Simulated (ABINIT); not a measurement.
# Cu3N (Pm-3m) in ABINIT: notebook, part 2 of 2

ABINIT 10.8.3 (patched build). Earlier steps stand in the parts before.

### 3 Equation of state, LDA

File run.abi:

```
# Datasets: one volume each
ndtset 7
getwfk -1
scalecart1 3*0.9795861087
scalecart2 3*0.9864848297
scalecart3 3*0.9932883884
scalecart4 3*1.0000000000
scalecart5 3*1.0066227096
scalecart6 3*1.0131594038
scalecart7 3*1.0196128224

# Pseudopotentials
pp_dirpath "./"
pseudos "Cu.GGA_PBE-dft.xml, N.GGA_PBE-dft.xml"

# Structure
acell 3*1.0 Angstrom
rprim
     3.8070000000     0.0000000000     0.0000000000
     0.0000000000     3.8070000000     0.0000000000
     0.0000000000     0.0000000000     3.8070000000
ntypat 2
znucl 29 7
natom 4
typat 1 1 1 2
xred
     0.0000000000     0.0000000000     0.5000000000
     0.0000000000     0.5000000000     0.0000000000
     0.5000000000     0.0000000000     0.0000000000
     0.0000000000     0.0000000000     0.0000000000

# Plane-wave basis
ecut 19.0
pawecutdg 38.0
pawovlp -1

# k points
kptopt 1
ngkpt 7 7 7
nshiftk 1
shiftk 0.0 0.0 0.0

# Exchange and correlation
ixc 7

# Bands and occupations
nband 38
occopt 3
tsmear 0.05 eV

# SCF cycle
nstep 100
tolvrs 1.0e-9

# Output
iomode 3
prtwf 1
prtden 0
prteig 0
prtebands 0
```

Potentials or basis: unnamed-code PAW PBE default generated set, frozen core.

On the command line:

```sh
$ abinit run.abi > log 2>&1
```

run.abo:

```text
[... set-up lines left out ...]
 ETOT  1  -600.35257408966    -6.004E+02 7.200E+00 1.059E+02
 ETOT  2  -604.61916519113    -4.267E+00 2.498E-01 1.769E+02
 ETOT  3  -604.17646647522     4.427E-01 1.464E-01 2.021E+00
 ETOT  4  -604.18173539056    -5.269E-03 3.240E-02 8.216E-01
 ETOT  5  -604.18278970876    -1.054E-03 1.018E-02 1.712E+00
 ETOT  6  -604.17977175640     3.018E-03 1.045E-02 2.147E-01
 ETOT  7  -604.17951574567     2.560E-04 2.617E-02 3.801E-02
 ETOT  8  -604.17945545679     6.029E-05 5.658E-03 2.131E-03
 ETOT  9  -604.17946004750    -4.591E-06 1.465E-02 2.253E-03
 ETOT 10  -604.17945638995     3.658E-06 1.936E-03 7.881E-05
 ETOT 11  -604.17945636433     2.562E-08 4.399E-03 6.869E-06
 ETOT 12  -604.17945639526    -3.093E-08 4.131E-04 1.942E-05
 ETOT 13  -604.17945635279     4.246E-08 9.853E-04 1.604E-07
 ETOT 14  -604.17945635316    -3.654E-10 1.866E-04 4.811E-08
 ETOT 15  -604.17945635303     1.286E-10 2.117E-04 1.536E-09
 ETOT 16  -604.17945635304    -4.889E-12 1.068E-04 5.400E-09
 ETOT 17  -604.17945635303     3.638E-12 5.241E-05 2.950E-10

 At SCF step   17       nres2   =  2.95E-10 < tolvrs=  1.00E-09 =>converged.

 Cartesian components of stress tensor (hartree/bohr^3)
  sigma(1 1)=  3.18010492E-05  sigma(3 2)=  0.00000000E+00
  sigma(2 2)=  3.18010492E-05  sigma(3 1)=  0.00000000E+00
  sigma(3 3)=  3.18010492E-05  sigma(2 1)=  0.00000000E+00

--- !ResultsGS
iteration_state: {dtset: 1, }
comment   : Summary of ground state results
lattice_vectors:
- [  7.0473260,   0.0000000,   0.0000000, ]
- [  0.0000000,   7.0473260,   0.0000000, ]
- [  0.0000000,   0.0000000,   7.0473260, ]
lattice_lengths: [   7.04733,    7.04733,    7.04733, ]
lattice_angles: [ 90.000,  90.000,  90.000, ] # degrees, (23, 13, 12)
lattice_volume:   3.5000406E+02
convergence: {deltae:  3.638E-12, res2:  2.950E-10, residm:  5.241E-05, diffor: null, }
etotal    :  -6.04179456E+02
entropy   :   0.00000000E+00
fermie    :   2.32946423E-01
cartesian_stress_tensor: # hartree/bohr^3
- [  3.18010492E-05,   0.00000000E+00,   0.00000000E+00, ]
- [  0.00000000E+00,   3.18010492E-05,   0.00000000E+00, ]
[... 1353 lines left out ...]
iteration_state     : {dtset: 7, }
comment             : '"Double-counting" decomposition of free energy'
band_energy         : -6.47673213282468E+01
Ewald energy        : -3.04020105879906E+02
psp_core            :  1.16602987251309E+01
xc_dc               : -2.50230733860891E+02
PAW spherical_terms :  3.19095837337184E+00
internal            : -6.04166903970541E+02
'-kT*entropy'       : -1.19521595340297E-07
total_energy_dc     : -6.04166904090063E+02
total_energy_dc_eV  : -1.64402189842332E+04
...

--- !EnergyTermsWithPAWCore
iteration_state     : {dtset: 7, }
comment             : 'Components of total free energy, including PAW core contributions'
Total energy        : -4.96703449622594E+03
Total energy DC     : -4.96703449365735E+03
Total energy (eV)   : -1.35159894173916E+05
Total energy DC (eV): -1.35159894104021E+05
...

 Cartesian components of stress tensor (hartree/bohr^3)
  sigma(1 1)=  4.76978717E-04  sigma(3 2)=  0.00000000E+00
  sigma(2 2)=  4.76978717E-04  sigma(3 1)=  0.00000000E+00
  sigma(3 3)=  4.76978717E-04  sigma(2 1)=  0.00000000E+00

-Cartesian components of stress tensor (GPa)         [Pressure= -1.4033E+01 GPa]
- sigma(1 1)=  1.40331983E+01  sigma(3 2)=  0.00000000E+00
- sigma(2 2)=  1.40331983E+01  sigma(3 1)=  0.00000000E+00
- sigma(3 3)=  1.40331983E+01  sigma(2 1)=  0.00000000E+00

== END DATASET(S) ==============================================================
================================================================================

 -outvars: echo values of variables after computation  --------
            acell      1.8897261259E+00  1.8897261259E+00  1.8897261259E+00 Bohr
           etotal1    -6.0417945635E+02
           etotal2    -6.0417885081E+02
           etotal3    -6.0417755321E+02
           etotal4    -6.0417564283E+02
           etotal5    -6.0417318529E+02
           etotal6    -6.0417025584E+02
           etotal7    -6.0416690409E+02
            fcart1    -0.0000000000E+00 -0.0000000000E+00 -0.0000000000E+00
                      -0.0000000000E+00 -0.0000000000E+00 -0.0000000000E+00
                      -0.0000000000E+00 -0.0000000000E+00 -0.0000000000E+00
                      -0.0000000000E+00 -0.0000000000E+00 -0.0000000000E+00
            fcart2    -0.0000000000E+00 -0.0000000000E+00 -0.0000000000E+00
                      -0.0000000000E+00 -0.0000000000E+00 -0.0000000000E+00
                      -0.0000000000E+00 -0.0000000000E+00 -0.0000000000E+00
                      -0.0000000000E+00 -0.0000000000E+00 -0.0000000000E+00
            fcart3    -0.0000000000E+00 -0.0000000000E+00 -0.0000000000E+00
                      -0.0000000000E+00 -0.0000000000E+00 -0.0000000000E+00
                      -0.0000000000E+00 -0.0000000000E+00 -0.0000000000E+00
                      -0.0000000000E+00 -0.0000000000E+00 -0.0000000000E+00
            fcart4    -0.0000000000E+00 -0.0000000000E+00 -0.0000000000E+00
                      -0.0000000000E+00 -0.0000000000E+00 -0.0000000000E+00
                      -0.0000000000E+00 -0.0000000000E+00 -0.0000000000E+00
                      -0.0000000000E+00 -0.0000000000E+00 -0.0000000000E+00
            fcart5    -0.0000000000E+00 -0.0000000000E+00 -0.0000000000E+00
                      -0.0000000000E+00 -0.0000000000E+00 -0.0000000000E+00
                      -0.0000000000E+00 -0.0000000000E+00 -0.0000000000E+00
                      -0.0000000000E+00 -0.0000000000E+00 -0.0000000000E+00
            fcart6    -0.0000000000E+00 -0.0000000000E+00 -0.0000000000E+00
                      -0.0000000000E+00 -0.0000000000E+00 -0.0000000000E+00
                      -0.0000000000E+00 -0.0000000000E+00 -0.0000000000E+00
                      -0.0000000000E+00 -0.0000000000E+00 -0.0000000000E+00
            fcart7    -0.0000000000E+00 -0.0000000000E+00 -0.0000000000E+00
                      -0.0000000000E+00 -0.0000000000E+00 -0.0000000000E+00
                      -0.0000000000E+00 -0.0000000000E+00 -0.0000000000E+00
                      -0.0000000000E+00 -0.0000000000E+00 -0.0000000000E+00
            rprim1     3.7292843158E+00  0.0000000000E+00  0.0000000000E+00
                       0.0000000000E+00  3.7292843158E+00  0.0000000000E+00
                       0.0000000000E+00  0.0000000000E+00  3.7292843158E+00
            rprim2     3.7555477467E+00  0.0000000000E+00  0.0000000000E+00
                       0.0000000000E+00  3.7555477467E+00  0.0000000000E+00
                       0.0000000000E+00  0.0000000000E+00  3.7555477467E+00
            rprim3     3.7814488946E+00  0.0000000000E+00  0.0000000000E+00
[... 24 lines left out ...]
           strten6     4.2375824579E-04  4.2375824579E-04  4.2375824579E-04
                       0.0000000000E+00  0.0000000000E+00  0.0000000000E+00
           strten7     4.7697871653E-04  4.7697871653E-04  4.7697871653E-04
                       0.0000000000E+00  0.0000000000E+00  0.0000000000E+00
           xangst1     0.0000000000E+00  0.0000000000E+00  1.8646421579E+00
                       0.0000000000E+00  1.8646421579E+00  0.0000000000E+00
                       1.8646421579E+00  0.0000000000E+00  0.0000000000E+00
                       0.0000000000E+00  0.0000000000E+00  0.0000000000E+00
           xangst2     0.0000000000E+00  0.0000000000E+00  1.8777738733E+00
                       0.0000000000E+00  1.8777738733E+00  0.0000000000E+00
                       1.8777738733E+00  0.0000000000E+00  0.0000000000E+00
                       0.0000000000E+00  0.0000000000E+00  0.0000000000E+00
           xangst3     0.0000000000E+00  0.0000000000E+00  1.8907244473E+00
                       0.0000000000E+00  1.8907244473E+00  0.0000000000E+00
                       1.8907244473E+00  0.0000000000E+00  0.0000000000E+00
                       0.0000000000E+00  0.0000000000E+00  0.0000000000E+00
           xangst4     0.0000000000E+00  0.0000000000E+00  1.9035000000E+00
                       0.0000000000E+00  1.9035000000E+00  0.0000000000E+00
                       1.9035000000E+00  0.0000000000E+00  0.0000000000E+00
                       0.0000000000E+00  0.0000000000E+00  0.0000000000E+00
           xangst5     0.0000000000E+00  0.0000000000E+00  1.9161063277E+00
                       0.0000000000E+00  1.9161063277E+00  0.0000000000E+00
                       1.9161063277E+00  0.0000000000E+00  0.0000000000E+00
                       0.0000000000E+00  0.0000000000E+00  0.0000000000E+00
           xangst6     0.0000000000E+00  0.0000000000E+00  1.9285489251E+00
                       0.0000000000E+00  1.9285489251E+00  0.0000000000E+00
                       1.9285489251E+00  0.0000000000E+00  0.0000000000E+00
                       0.0000000000E+00  0.0000000000E+00  0.0000000000E+00
           xangst7     0.0000000000E+00  0.0000000000E+00  1.9408330074E+00
                       0.0000000000E+00  1.9408330074E+00  0.0000000000E+00
                       1.9408330074E+00  0.0000000000E+00  0.0000000000E+00
                       0.0000000000E+00  0.0000000000E+00  0.0000000000E+00
             xred      0.0000000000E+00  0.0000000000E+00  5.0000000000E-01
                       0.0000000000E+00  5.0000000000E-01  0.0000000000E+00
                       5.0000000000E-01  0.0000000000E+00  0.0000000000E+00
                       0.0000000000E+00  0.0000000000E+00  0.0000000000E+00
 Calculation completed.
```

Run time: 6.9 min. Hardware: 1 thread of Arm Neoverse V1, shared host; peak memory 0.21 GiB.

What came out:

- Equilibrium volume: 12.89 Å³/atom (rough: see the caveat)
- Bulk modulus: 150 GPa (rough)

Energy against volume, from the lowest point:
```csv
volume (Å³/atom),energy (meV/atom)
12.966,0.00
13.242,4.12
13.518,12.95
13.794,25.94
14.070,42.66
14.346,62.59
14.622,85.39
```

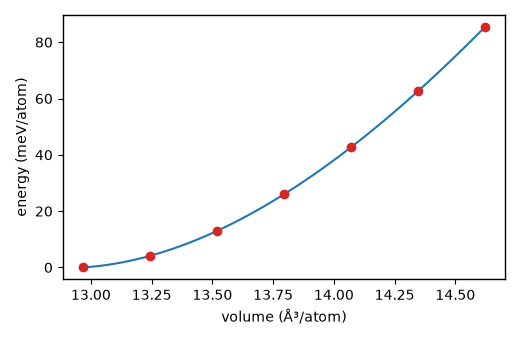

Energy against volume with the fitted curve.

Caveat: the atomic spheres overlap; pressures at fixed basis lie under the slope of the energies; the minimum lies outside the volumes run; the PAW data sets were made with another functional, which shifts forces and pressure a little; the run has no spin polarisation, which matters if the crystal is magnetic.

### 4 Equation of state, PBEsol

Edit run.abi of step 3 so:

```diff
@@ -34,2 +34,3 @@
 pawecutdg 38.0
+pawxcdev 0
 pawovlp -1
@@ -43,3 +44,3 @@
 # Exchange and correlation
-ixc 7
+ixc -116133
```

Potentials or basis: unnamed-code PAW PBE default generated set, frozen core.

On the command line:

```sh
$ abinit run.abi > log 2>&1
```

run.abo:

```text
[... set-up lines left out ...]
 ETOT  1  -599.57841415679    -5.996E+02 7.133E+00 9.497E+01
 ETOT  2  -603.84022461143    -4.262E+00 2.934E-01 1.544E+02
 ETOT  3  -603.46854831134     3.717E-01 1.229E-01 2.068E+00
 ETOT  4  -603.47161449604    -3.066E-03 2.120E-02 9.412E-01
 ETOT  5  -603.47306913531    -1.455E-03 1.866E-02 1.680E+00
 ETOT  6  -603.47003289498     3.036E-03 2.822E-02 1.852E-01
 ETOT  7  -603.46983205682     2.008E-04 1.878E-02 2.594E-02
 ETOT  8  -603.46980523773     2.682E-05 1.673E-02 2.331E-04
 ETOT  9  -603.46980886724    -3.630E-06 3.872E-03 2.303E-03
 ETOT 10  -603.46980552189     3.345E-06 3.186E-03 2.045E-06
 ETOT 11  -603.46980557740    -5.551E-08 1.444E-03 3.832E-06
 ETOT 12  -603.46980558019    -2.793E-09 5.004E-04 5.236E-06
 ETOT 13  -603.46980556902     1.118E-08 1.068E-03 4.046E-08
 ETOT 14  -603.46980556903    -1.432E-11 3.146E-04 4.827E-09
 ETOT 15  -603.46980556902     9.777E-12 7.351E-04 1.691E-09
 ETOT 16  -603.46980556902     0.000E+00 2.155E-04 7.262E-10
[... 1381 lines left out ...]
-Cartesian components of stress tensor (GPa)         [Pressure= -9.9426E+00 GPa]
[... 20 lines left out ...]
            fcart2    -0.0000000000E+00 -0.0000000000E+00 -0.0000000000E+00
                      -0.0000000000E+00 -0.0000000000E+00 -0.0000000000E+00
                      -0.0000000000E+00 -0.0000000000E+00 -0.0000000000E+00
                      -0.0000000000E+00 -0.0000000000E+00 -0.0000000000E+00
            fcart3    -0.0000000000E+00 -0.0000000000E+00 -0.0000000000E+00
                      -0.0000000000E+00 -0.0000000000E+00 -0.0000000000E+00
[... 66 lines left out ...]
                       0.0000000000E+00  1.9035000000E+00  0.0000000000E+00
                       1.9035000000E+00  0.0000000000E+00  0.0000000000E+00
                       0.0000000000E+00  0.0000000000E+00  0.0000000000E+00
           xangst5     0.0000000000E+00  0.0000000000E+00  1.9161063277E+00
                       0.0000000000E+00  1.9161063277E+00  0.0000000000E+00
                       1.9161063277E+00  0.0000000000E+00  0.0000000000E+00
                       0.0000000000E+00  0.0000000000E+00  0.0000000000E+00
           xangst6     0.0000000000E+00  0.0000000000E+00  1.9285489251E+00
                       0.0000000000E+00  1.9285489251E+00  0.0000000000E+00
                       1.9285489251E+00  0.0000000000E+00  0.0000000000E+00
                       0.0000000000E+00  0.0000000000E+00  0.0000000000E+00
           xangst7     0.0000000000E+00  0.0000000000E+00  1.9408330074E+00
                       0.0000000000E+00  1.9408330074E+00  0.0000000000E+00
                       1.9408330074E+00  0.0000000000E+00  0.0000000000E+00
                       0.0000000000E+00  0.0000000000E+00  0.0000000000E+00
             xred      0.0000000000E+00  0.0000000000E+00  5.0000000000E-01
                       0.0000000000E+00  5.0000000000E-01  0.0000000000E+00
                       5.0000000000E-01  0.0000000000E+00  0.0000000000E+00
                       0.0000000000E+00  0.0000000000E+00  0.0000000000E+00
 Calculation completed.
```

Wall time 15 min (1 thread of Arm Neoverse V1, shared host); peak memory 0.32 GiB.

What came out:

```yaml
Equilibrium_volume: 13.34 Å³/atom
Bulk_modulus: 135 GPa
Pressure_derivative_of_the_bulk_modulus: 4.8
```

Energy against volume, from the lowest point:
```
volume (Å³/atom)  energy (meV/atom)
          12.966               4.43
          13.242               0.00
          13.518               0.58
          13.794               5.62
          14.070              14.65
          14.346              27.16
          14.622              42.78
```

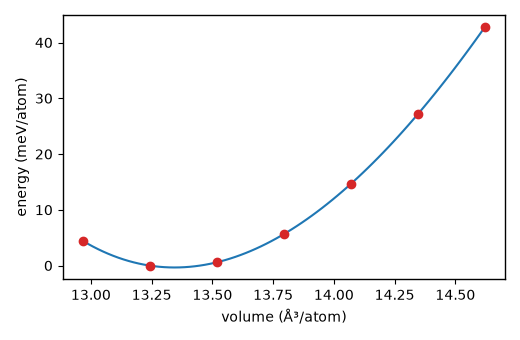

The points and the Birch-Murnaghan fit.

Caveat: the atomic spheres overlap; pressures at fixed basis lie under the slope of the energies; the PAW data sets were made with another functional, which shifts forces and pressure a little; the run has no spin polarisation, which matters if the crystal is magnetic.

### 5 Equation of state, RPBE

Edit run.abi of step 4 so:

```diff
@@ -44,3 +44,3 @@
 # Exchange and correlation
-ixc -116133
+ixc 15
```

On the command line:

```sh
$ abinit run.abi > log 2>&1
```

It took 9.2 min on 1 thread of Arm Neoverse V1, shared host; peak memory 0.32 GiB.

The run converged. Its results:

| Quantity | Value |
| --- | --- |
| Equilibrium volume | 14.49 Å³/atom |
| Bulk modulus | 103 GPa |
| Pressure derivative of the bulk modulus | 4.8 |

Energy against volume, from the lowest point:
| volume (Å³/atom) | energy (meV/atom) |
| --- | --- |
| 12.966 | 63.19 |
| 13.242 | 40.49 |
| 13.518 | 23.37 |
| 13.794 | 11.26 |
| 14.070 | 3.67 |
| 14.346 | 0.04 |
| 14.622 | 0.00 |

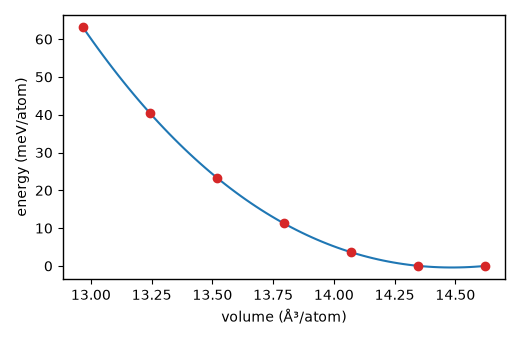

Energy against volume with the fitted curve.

Caveat: the atomic spheres overlap; pressures at fixed basis lie under the slope of the energies; the PAW data sets were made with another functional, which shifts forces and pressure a little; the run has no spin polarisation, which matters if the crystal is magnetic. Zero-point motion and thermal expansion aren't in these numbers.

### 6 Equation of state, BLYP

Edit run.abi of step 5 so:

```diff
@@ -44,3 +44,3 @@
 # Exchange and correlation
-ixc 15
+ixc -106131
```

Potentials or basis: unnamed-code PAW PBE default generated set, frozen core.

On the command line:

```sh
$ abinit run.abi > log 2>&1
```

Run time: 12 min. Hardware: 1 thread of Arm Neoverse V1, shared host; peak memory 0.32 GiB.

It converged, with:

```
Equilibrium volume : 14.74 Å³/atom (rough: see the caveat)
Bulk modulus       : 99 GPa (rough)
```

Energy against volume, from the lowest point:
```csv
volume (Å³/atom),energy (meV/atom)
12.966,84.52
13.242,57.78
13.518,36.84
13.794,21.10
14.070,10.05
14.346,3.15
14.622,0.00
```

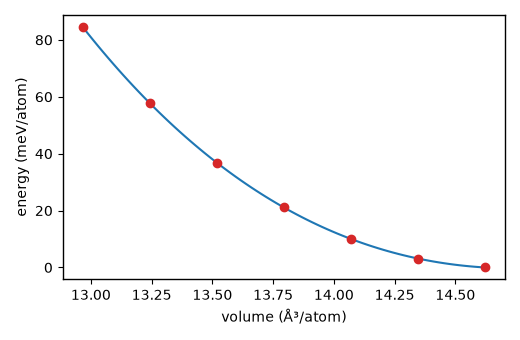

E(V) and its fit.

Caveat: the atomic spheres overlap; pressures at fixed basis lie under the slope of the energies; the minimum lies outside the volumes run; the PAW data sets were made with another functional, which shifts forces and pressure a little; the run has no spin polarisation, which matters if the crystal is magnetic.

### 7 Summary

| level | V0 of scaled cells (Å³/atom) | B0 (GPa) |
| --- | --- | --- |
| PBE | 14.01 | 116 |
| LDA | - | - |
| PBEsol | 13.34 | 135 |
| RPBE | 14.49 | 103 |
| BLYP | - | - |

Alike in all rows: task equation of state; potentials or basis unnamed-code PAW PBE default generated set, frozen core; no spin polarisation; cell as given; k mesh 7 × 7 × 7; cutoff (eV) 517; smearing fermi-dirac 0.05 eV.

Caveats: the atomic spheres overlap; pressures at fixed basis lie under the slope of the energies; the run has no spin polarisation, which matters if the crystal is magnetic; the PAW data sets were made with another functional, which shifts forces and pressure a little (some runs); the minimum lies outside the volumes run (some runs).

Total energies depend on the potentials used, so only differences within one code and one set of settings carry meaning.
